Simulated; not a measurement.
# Al: geometry relaxation (part 1 of 2)

Al (I4/mmm, 3 atoms in the cell), computed with DFT PBE, scalar-relativistic, plane waves, PAW, no spin polarisation.

The structure derives from a Materials Project entry. It belongs to a series of runs on one base structure; here: 2 of 2 Li taken out, relaxed. Figures and captions count atoms from 1; the log counts them from 0 in places.

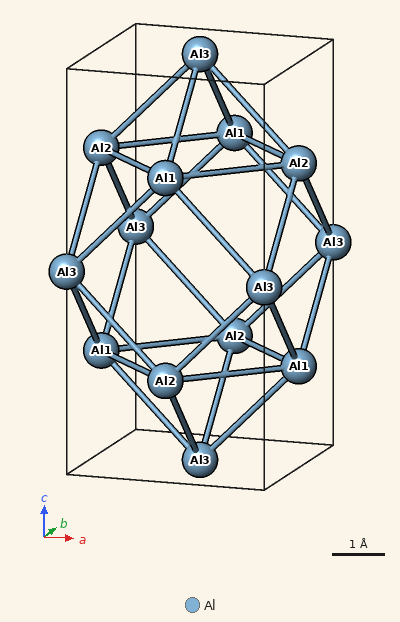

**Figure 1.** The starting structure (ball-and-stick view of the cell 2 times as large as that of the calculation, set on its symmetry axes, seen slightly off an axis; atoms are numbered from 1 in the order of the input). Near neighbours in the crystal (not all of them lie inside the picture): Al has 8 Al at 2.85 Å.

## The input
```yaml
crystal:
  lattice:
    - [-2.0184773325, 2.0184773325, 4.0206595532]
    - [2.0184773325, -2.0184773325, 4.0206595532]
    - [2.0184773325, 2.0184773325, -4.0206595532]
  atoms:
    - { symbol: Al, position: [0.75, 0.25, 0.5] }
    - { symbol: Al, position: [0.25, 0.75, 0.5] }
    - { symbol: Al, position: [0.5, 0.5, 0.0] }
basis:
  ecutwfc: 420
kpoints:
  mp_grid: { grid: [6, 6, 6] }
hamiltonian:
  xc: pbe
scf:
  occupations: { method: gaussian, width: 0.1 }
output:
  forces: true
  stress: true
  eigenvalues: true
relax:
  adjacent_minimum: "off"
  f_tol: 0.0325
  max_steps: 70
  cell: { stress_tol: 0.24 }
```

Machine: 2 threads of Intel Xeon (Granite Rapids), 64 GiB of memory available, shared host.

Run as:
```bash
dft run input.yaml --threads 2 --pin off --max-ram 5120MiB --backend cpu --events-out ev --progress --plain --runs-dir out
```

## Log
```
Engine: dft, x86_64-unknown-linux-gnu
Pseudopotentials: kind: paw
Pseudopotential: Al, paw, valence charge 3, recommended cutoff 420 eV (normal), Al.paw
Functional definition: PBE
  parameter kappa = 0.804
  parameter beta = 0.06672455060314922
  exchange = pbe_x(kappa = kappa, mu = beta*pi^2/3)
  correlation = pbe_c(beta = beta)
Crystal: 3 atoms, lattice volume = 65.525 Å³
Basis set: ecut = 420 eV, 1313 PW (Γ), exchange–correlation on 72×72×72 points (8 copies of the dense FFT grid, shifted against one another)
Bands: 9, of which v1, the nominal top of the filled ones, is band 5 counted from 1 (4 counted from 0)
Symmetry: 16 space group operations
Space group: I4/mmm (ITA 139), of the structure as read, at distance tolerance 4.0e-5 Å
k-points: 30 of 216
Non-local potential: Al, projectors of the file, l = 0: 2, l = 1: 2, l = 2: 1
PAW form: soft (Blöchl's): semilocal exchange-correlation on the pseudo side does not see the compensation charge
PAW one-centre angular grid: Al, 110 points (default); XC on 64 Gauss nodes
Initial density: superposition of atomic densities (neutral atoms: chi_scale 0, normalization atom), corrected by the library's trained network
Initial wavefunctions: pseudopotential atomic-orbital guess
Functional: x = pbe(κ = 0.804, μ = 0.2195149727645171), c = pbe(β = 0.06672455060314922)
SCF iter   1: F=—  HF=-1611.795225 eV  |F-HF|=—  |Δ(HF+E_count)|=         —  Δρ=1.69e-3  dr2=3.69e-3  ethr=1.77e-3  ⟨swp⟩=5.6  Hψ=2138  notcnv=0
preconditioner: auto → Kerker (q_TF=auto, 1.960 Å⁻¹)  [metal: Δε(μ)=0.039 eV  Ē_g=6.823 eV  σ=0.100 eV  W_gap=0.21  n_scr=10 (ndim 8)  ℏωp=13.8 eV  f_vac=0.000  D(μ)=1.24/eV (n_scr^D=10)]
SCF iter   2: F=—  HF=-1611.795044 eV  |F-HF|=—  |Δ(HF+E_count)|=   1.81e-4  Δρ=1.03e-3  dr2=1.36e-3  ethr=4.10e-5  ⟨swp⟩=1.2  Hψ=518  notcnv=0
SCF iter   3: F=—  HF=-1611.794995 eV  |F-HF|=—  |Δ(HF+E_count)|=   4.95e-5  Δρ=1.86e-4  dr2=6.05e-5  ethr=1.51e-5  ⟨swp⟩=2.1  Hψ=379  notcnv=0
SCF iter   4: F=—  HF=-1611.795014 eV  |F-HF|=—  |Δ(HF+E_count)|=   1.89e-5  Δρ=6.76e-5  dr2=4.82e-6  ethr=6.73e-7  ⟨swp⟩=2.9  Hψ=406  notcnv=0
SCF iter   5: F=—  HF=-1611.795017 eV  |F-HF|=—  |Δ(HF+E_count)|=   3.38e-6  Δρ=1.04e-5  dr2=1.15e-7  ethr=5.36e-8  ⟨swp⟩=2.7  Hψ=398  notcnv=0
SCF iter   6: F=-1611.795017 eV  HF=-1611.795017 eV  |F-HF|=4.08e-9  |Δ(HF+E_count)|=   1.34e-7  Δρ=2.32e-6  dr2=4.57e-9  ethr=1.11e-9  ⟨swp⟩=6.2  Hψ=1391  notcnv=0
SCF 1 converged in 6 iterations: F = -1611.795017 eV  dr2 = 4.57e-9
  greatest PAW one-centre occupation: 0.462 electrons in one spin orbital (limit 2), on the Al atom at site 1 (counted from 0), in its partial waves of l = 0
relax step   1: F+E_penalty+E_count = -1611.79501720 eV  Δ(F+E_penalty+E_count) = +0.000e0 eV  max|allowed force component| = 4.626e-18 eV/Å  Δτ_max = 0.0000 Å  P = -4.591 GPa  Ω = 65.525 Å³  (6 SCF iters, dr2 threshold 1.00e-7 eV, accepted)
Crystal: 3 atoms, lattice volume = 59.064 Å³
Basis set: ecut = 420 eV, 1145 PW (Γ), exchange–correlation on 72×72×72 points (8 copies of the dense FFT grid, shifted against one another)
Initial density: handed on by an earlier stage of this run
Initial wavefunctions: those handed on with the density
iter 1 solved again at ethr=8.59e-5 eV; its pass at ethr=3.10e-3 eV (dr2=7.73e-3 eV) is discarded
SCF iter   1: F=—  HF=-1611.894493 eV  |F-HF|=—  |Δ(HF+E_count)|=         —  Δρ=2.99e-3  dr2=8.13e-3  ethr=8.59e-5  ⟨swp⟩=1.0  Hψ=2441  notcnv=0
preconditioner: auto → Kerker (q_TF=auto, 1.994 Å⁻¹)  [metal: Δε(μ)=0.062 eV  Ē_g=7.264 eV  σ=0.100 eV  W_gap=0.33  n_scr=10 (ndim 8)  ℏωp=14.5 eV  f_vac=0.000  D(μ)=1.09/eV (n_scr^D=10)]
SCF iter   2: F=—  HF=-1611.891250 eV  |F-HF|=—  |Δ(HF+E_count)|=   3.24e-3  Δρ=1.92e-3  dr2=3.45e-3  ethr=8.59e-5  ⟨swp⟩=1.0  Hψ=270  notcnv=0
SCF iter   3: F=—  HF=-1611.889973 eV  |F-HF|=—  |Δ(HF+E_count)|=   1.28e-3  Δρ=3.52e-4  dr2=1.57e-4  ethr=3.83e-5  ⟨swp⟩=2.0  Hψ=386  notcnv=0
SCF iter   4: F=—  HF=-1611.890002 eV  |F-HF|=—  |Δ(HF+E_count)|=   2.89e-5  Δρ=9.79e-5  dr2=8.76e-6  ethr=1.75e-6  ⟨swp⟩=2.1  Hψ=390  notcnv=0
SCF iter   5: F=—  HF=-1611.890007 eV  |F-HF|=—  |Δ(HF+E_count)|=   5.47e-6  Δρ=1.69e-5  dr2=3.35e-7  ethr=9.73e-8  ⟨swp⟩=2.7  Hψ=400  notcnv=0
SCF iter   6: F=-1611.890008 eV  HF=-1611.890008 eV  |F-HF|=3.49e-9  |Δ(HF+E_count)|=   3.05e-7  Δρ=1.98e-6  dr2=2.30e-9  ethr=3.33e-9  ⟨swp⟩=5.1  Hψ=1440  notcnv=0
SCF 2 converged in 6 iterations: F = -1611.890008 eV  dr2 = 2.30e-9
  greatest PAW one-centre occupation: 0.465 electrons in one spin orbital (limit 2), on the Al atom at site 1 (counted from 0), in its partial waves of l = 0
relax step   2: F+E_penalty+E_count = -1611.89000764 eV  Δ(F+E_penalty+E_count) = -9.499e-2 eV  max|allowed force component| = 4.626e-18 eV/Å  Δτ_max = 0.0000 Å  P = +1.108 GPa  Ω = 59.064 Å³  energy of the carried Pulay correction = +2.136e-3 eV  (6 SCF iters, dr2 threshold 3.00e-7 eV, accepted)
Crystal: 3 atoms, lattice volume = 59.951 Å³
Basis set: ecut = 420 eV, 1193 PW (Γ), exchange–correlation on 72×72×72 points (8 copies of the dense FFT grid, shifted against one another)
iter 1 solved again at ethr=2.06e-5 eV; its pass at ethr=3.10e-3 eV (dr2=1.86e-3 eV) is discarded
SCF iter   1: F=—  HF=-1611.903528 eV  |F-HF|=—  |Δ(HF+E_count)|=         —  Δρ=1.24e-3  dr2=2.03e-3  ethr=2.06e-5  ⟨swp⟩=1.9  Hψ=2250  notcnv=0
preconditioner: auto → Kerker (q_TF=auto, 1.989 Å⁻¹)  [metal: Δε(μ)=0.035 eV  Ē_g=7.209 eV  σ=0.100 eV  W_gap=0.19  n_scr=10 (ndim 8)  ℏωp=14.4 eV  f_vac=0.000  D(μ)=0.96/eV (n_scr^D=2)]
SCF iter   2: F=—  HF=-1611.903046 eV  |F-HF|=—  |Δ(HF+E_count)|=   4.82e-4  Δρ=7.14e-4  dr2=6.43e-4  ethr=2.06e-5  ⟨swp⟩=1.0  Hψ=273  notcnv=0
SCF iter   3: F=—  HF=-1611.902860 eV  |F-HF|=—  |Δ(HF+E_count)|=   1.86e-4  Δρ=9.55e-5  dr2=6.10e-6  ethr=7.15e-6  ⟨swp⟩=2.3  Hψ=390  notcnv=0
SCF iter   4: F=—  HF=-1611.902859 eV  |F-HF|=—  |Δ(HF+E_count)|=   1.22e-6  Δρ=1.53e-5  dr2=1.25e-7  ethr=3.33e-9  ⟨swp⟩=4.0  Hψ=1562  notcnv=0
SCF iter   5: F=-1611.902859 eV  HF=-1611.902859 eV  |F-HF|=2.84e-9  |Δ(HF+E_count)|=   1.04e-7  Δρ=2.54e-6  dr2=4.21e-9  ethr=1.39e-9  ⟨swp⟩=1.7  Hψ=845  notcnv=0
SCF 3 converged in 5 iterations: F = -1611.902859 eV  dr2 = 4.21e-9
relax step   3: F+E_penalty+E_count = -1611.90285914 eV  Δ(F+E_penalty+E_count) = -1.285e-2 eV  max|allowed force component| = 9.252e-18 eV/Å  Δτ_max = 0.0000 Å  P = +0.224 GPa  Ω = 59.951 Å³  energy of the carried Pulay correction = +1.834e-3 eV  (5 SCF iters, dr2 threshold 3.00e-7 eV, accepted)
Crystal: 3 atoms, lattice volume = 60.981 Å³
iter 1 solved again at ethr=1.12e-4 eV; its pass at ethr=3.10e-3 eV (dr2=1.00e-2 eV) is discarded
SCF iter   1: F=—  HF=-1611.912301 eV  |F-HF|=—  |Δ(HF+E_count)|=         —  Δρ=3.18e-3  dr2=1.02e-2  ethr=1.12e-4  ⟨swp⟩=1.0  Hψ=2428  notcnv=0
preconditioner: auto → Kerker (q_TF=auto, 1.983 Å⁻¹)  [metal: Δε(μ)=0.050 eV  Ē_g=7.148 eV  σ=0.100 eV  W_gap=0.26  n_scr=10 (ndim 8)  ℏωp=14.3 eV  f_vac=0.000  D(μ)=3.28/eV (n_scr^D=34)]
SCF iter   2: F=—  HF=-1611.910542 eV  |F-HF|=—  |Δ(HF+E_count)|=   1.76e-3  Δρ=1.89e-3  dr2=3.45e-3  ethr=1.12e-4  ⟨swp⟩=1.0  Hψ=270  notcnv=0
SCF iter   3: F=—  HF=-1611.909981 eV  |F-HF|=—  |Δ(HF+E_count)|=   5.61e-4  Δρ=2.74e-4  dr2=7.02e-5  ethr=3.83e-5  ⟨swp⟩=2.1  Hψ=402  notcnv=0
SCF iter   4: F=—  HF=-1611.909992 eV  |F-HF|=—  |Δ(HF+E_count)|=   1.06e-5  Δρ=5.93e-5  dr2=4.75e-6  ethr=7.80e-7  ⟨swp⟩=1.6  Hψ=333  notcnv=0
SCF iter   5: F=—  HF=-1611.909995 eV  |F-HF|=—  |Δ(HF+E_count)|=   2.95e-6  Δρ=1.78e-5  dr2=3.83e-7  ethr=5.27e-8  ⟨swp⟩=2.6  Hψ=400  notcnv=0
SCF iter   6: F=-1611.909995 eV  HF=-1611.909995 eV  |F-HF|=4.52e-9  |Δ(HF+E_count)|=   3.19e-7  Δρ=2.94e-6  dr2=4.54e-9  ethr=3.33e-9  ⟨swp⟩=5.1  Hψ=1442  notcnv=0
SCF 4 converged in 6 iterations: F = -1611.909995 eV  dr2 = 4.54e-9
  greatest PAW one-centre occupation: 0.463 electrons in one spin orbital (limit 2), on the Al atom at site 1 (counted from 0), in its partial waves of l = 0
relax step   4: F+E_penalty+E_count = -1611.90999511 eV  Δ(F+E_penalty+E_count) = -7.136e-3 eV  max|allowed force component| = 4.626e-18 eV/Å  Δτ_max = 0.0000 Å  P = -0.692 GPa  Ω = 60.981 Å³  energy of the carried Pulay correction = +1.501e-3 eV  (6 SCF iters, dr2 threshold 3.00e-7 eV, accepted)
Crystal: 3 atoms, lattice volume = 60.584 Å³
Basis set: ecut = 420 eV, 1183 PW (Γ), exchange–correlation on 72×72×72 points (8 copies of the dense FFT grid, shifted against one another)
iter 1 solved again at ethr=6.58e-5 eV; its pass at ethr=3.10e-3 eV (dr2=5.93e-3 eV) is discarded
SCF iter   1: F=—  HF=-1611.965360 eV  |F-HF|=—  |Δ(HF+E_count)|=         —  Δρ=2.67e-3  dr2=6.02e-3  ethr=6.58e-5  ⟨swp⟩=1.0  Hψ=2401  notcnv=0
preconditioner: auto → none  [insulator: Δε(μ)=0.191 eV  Ē_g=7.184 eV  σ=0.100 eV  W_gap=0.66  n_scr=10 (ndim 8)  ℏωp=14.3 eV  f_vac=0.000  D(μ)=1.05/eV (n_scr^D=8)  ε∞_Penn≈5.0]
SCF iter   2: F=—  HF=-1611.964165 eV  |F-HF|=—  |Δ(HF+E_count)|=   1.20e-3  Δρ=1.09e-3  dr2=5.83e-4  ethr=6.58e-5  ⟨swp⟩=2.1  Hψ=402  notcnv=0
SCF iter   3: F=—  HF=-1611.964254 eV  |F-HF|=—  |Δ(HF+E_count)|=   8.93e-5  Δρ=3.58e-4  dr2=5.99e-5  ethr=6.47e-6  ⟨swp⟩=1.0  Hψ=270  notcnv=0
SCF iter   4: F=—  HF=-1611.964278 eV  |F-HF|=—  |Δ(HF+E_count)|=   2.35e-5  Δρ=1.33e-5  dr2=9.19e-8  ethr=3.33e-9  ⟨swp⟩=5.0  Hψ=1708  notcnv=0
SCF iter   5: F=-1611.964278 eV  HF=-1611.964278 eV  |F-HF|=8.28e-10  |Δ(HF+E_count)|=   2.37e-8  Δρ=2.29e-6  dr2=2.43e-9  ethr=1.02e-9  ⟨swp⟩=2.0  Hψ=892  notcnv=0
SCF 5 converged in 5 iterations: F = -1611.964278 eV  dr2 = 2.43e-9
  greatest PAW one-centre occupation: 0.461 electrons in one spin orbital (limit 2), on the Al atom at site 1 (counted from 0), in its partial waves of l = 0
relax step   5: F+E_penalty+E_count = -1611.96427797 eV  Δ(F+E_penalty+E_count) = -5.428e-2 eV  max|allowed force component| = 3.759e-18 eV/Å  Δτ_max = 0.0000 Å  P = -0.602 GPa  Ω = 60.584 Å³  energy of the carried Pulay correction = +1.648e-3 eV  (5 SCF iters, dr2 threshold 3.00e-7 eV, accepted)
Crystal: 3 atoms, lattice volume = 59.555 Å³
Basis set: ecut = 420 eV, 1171 PW (Γ), exchange–correlation on 72×72×72 points (8 copies of the dense FFT grid, shifted against one another)
iter 1 solved again at ethr=6.06e-5 eV; its pass at ethr=3.10e-3 eV (dr2=5.45e-3 eV) is discarded
SCF iter   1: F=—  HF=-1611.980168 eV  |F-HF|=—  |Δ(HF+E_count)|=         —  Δρ=2.72e-3  dr2=5.59e-3  ethr=6.06e-5  ⟨swp⟩=1.0  Hψ=2390  notcnv=0
preconditioner: auto → none  [insulator: Δε(μ)=0.112 eV  Ē_g=7.256 eV  σ=0.100 eV  W_gap=0.57  n_scr=10 (ndim 8)  ℏωp=14.4 eV  f_vac=0.000  D(μ)=1.30/eV (n_scr^D=10)  ε∞_Penn≈5.0]
SCF iter   2: F=—  HF=-1611.979166 eV  |F-HF|=—  |Δ(HF+E_count)|=   1.00e-3  Δρ=1.14e-3  dr2=7.36e-4  ethr=6.06e-5  ⟨swp⟩=1.5  Hψ=325  notcnv=0
SCF iter   3: F=—  HF=-1611.979216 eV  |F-HF|=—  |Δ(HF+E_count)|=   5.05e-5  Δρ=2.24e-4  dr2=2.48e-5  ethr=8.18e-6  ⟨swp⟩=1.8  Hψ=356  notcnv=0
SCF iter   4: F=—  HF=-1611.979234 eV  |F-HF|=—  |Δ(HF+E_count)|=   1.72e-5  Δρ=2.93e-5  dr2=7.40e-7  ethr=2.76e-7  ⟨swp⟩=2.0  Hψ=393  notcnv=0
SCF iter   5: F=-1611.979234 eV  HF=-1611.979234 eV  |F-HF|=2.55e-9  |Δ(HF+E_count)|=   1.04e-7  Δρ=4.25e-6  dr2=9.00e-9  ethr=3.33e-9  ⟨swp⟩=5.2  Hψ=1486  notcnv=0
SCF 6 converged in 5 iterations: F = -1611.979234 eV  dr2 = 9.00e-9
relax step   6: F+E_penalty+E_count = -1611.97923352 eV  Δ(F+E_penalty+E_count) = -1.496e-2 eV  max|allowed force component| = 3.469e-18 eV/Å  Δτ_max = 0.0000 Å  P = +0.069 GPa  Ω = 59.555 Å³  energy of the carried Pulay correction = +2.012e-3 eV  (5 SCF iters, dr2 threshold 3.00e-7 eV, accepted)
Crystal: 3 atoms, lattice volume = 58.667 Å³
iter 1 solved again at ethr=6.01e-5 eV; its pass at ethr=3.10e-3 eV (dr2=5.41e-3 eV) is discarded
SCF iter   1: F=—  HF=-1611.981436 eV  |F-HF|=—  |Δ(HF+E_count)|=         —  Δρ=2.85e-3  dr2=5.74e-3  ethr=6.01e-5  ⟨swp⟩=1.0  Hψ=2385  notcnv=0
preconditioner: auto → none  [metal: Δε(μ)=0.121 eV  Ē_g=7.327 eV  σ=0.100 eV  W_gap=0.47  n_scr=8 (ndim 8)  ℏωp=14.5 eV  f_vac=0.000  D(μ)=0.93/eV (n_scr^D=0)]
SCF iter   2: F=—  HF=-1611.980403 eV  |F-HF|=—  |Δ(HF+E_count)|=   1.03e-3  Δρ=1.18e-3  dr2=7.36e-4  ethr=6.01e-5  ⟨swp⟩=1.5  Hψ=311  notcnv=0
SCF iter   3: F=—  HF=-1611.980477 eV  |F-HF|=—  |Δ(HF+E_count)|=   7.35e-5  Δρ=2.18e-4  dr2=2.10e-5  ethr=8.17e-6  ⟨swp⟩=2.0  Hψ=389  notcnv=0
SCF iter   4: F=—  HF=-1611.980493 eV  |F-HF|=—  |Δ(HF+E_count)|=   1.68e-5  Δρ=1.78e-5  dr2=3.38e-7  ethr=2.34e-7  ⟨swp⟩=2.1  Hψ=395  notcnv=0
SCF iter   5: F=-1611.980493 eV  HF=-1611.980493 eV  |F-HF|=1.75e-9  |Δ(HF+E_count)|=   9.39e-8  Δρ=2.94e-6  dr2=5.11e-9  ethr=3.33e-9  ⟨swp⟩=5.0  Hψ=1374  notcnv=0
SCF 7 converged in 5 iterations: F = -1611.980493 eV  dr2 = 5.11e-9
  greatest PAW one-centre occupation: 0.459 electrons in one spin orbital (limit 2), on the Al atom at site 1 (counted from 0), in its partial waves of l = 0
relax step   7: F+E_penalty+E_count = -1611.98049321 eV  Δ(F+E_penalty+E_count) = -1.260e-3 eV  max|allowed force component| = 1.388e-17 eV/Å  Δτ_max = 0.0000 Å  P = +0.736 GPa  Ω = 58.667 Å³  energy of the carried Pulay correction = +2.333e-3 eV  (5 SCF iters, dr2 threshold 3.00e-7 eV, accepted)
```

Run time: the PBE cell relaxation behind this (3 atoms in its input) needed 4.2 s (wall time) on 2 threads of Intel Xeon 6975P-C (Granite Rapids). The machine was shared, so the time is rough. The program was a development build.
